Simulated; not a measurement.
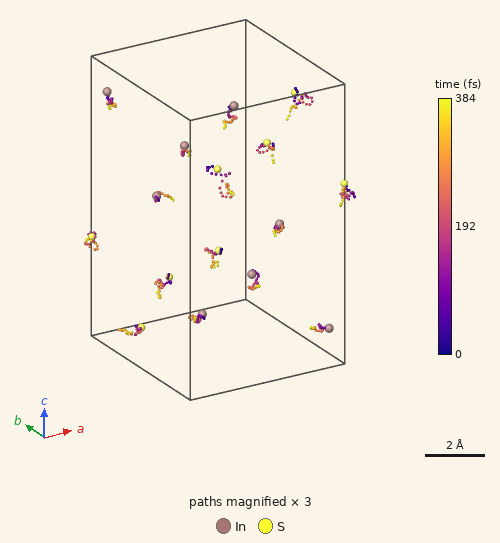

A Born-Oppenheimer molecular dynamics run of a 16-atom cell of InS (set up in Pnnm), 384 fs long. Dots mark each atom's position at evenly spaced times, coloured by time; spheres stand at the starting positions. The excursions are magnified 3 times. Seen from a free direction in the simulation cell.

Level of theory: DFT PBEsol, scalar-relativistic, plane waves, PAW. Settings: plane-wave cutoff 420 eV; k-point mesh 2 × 2 × 1; Fermi-Dirac smearing 0.02 eV; Langevin thermostat and barostat (NPT); set temperature 200 K; time step 6 fs; friction 0.05 per fs; target pressure 2 GPa.

Describe the motion.

Answer. In the second half of the run the atoms are, in the root-mean-square, this far from where they began (common drift taken out): S 0.15 Å, In 0.12 Å. That is small against the typical shortest distance between atoms in the first frame, about 2.6 Å: the atoms vibrate about their sites and the arrangement holds. The conserved quantity stays between −0.2 and 0.13 meV per atom of its start. A straight-line fit has a slope that amounts to −0.031 meV per atom over 384 fs (0.1 % of the mean kinetic energy), and the ripple about it is 1.6 % of the kinetic energy's fluctuation. With a drift under 2 % and a ripple under 7 %, the integration is accurate. The time step of 6 fs is long for the fastest vibrations here (lightest element sulfur).

The run took of the order of 14 core-minutes on a shared host.
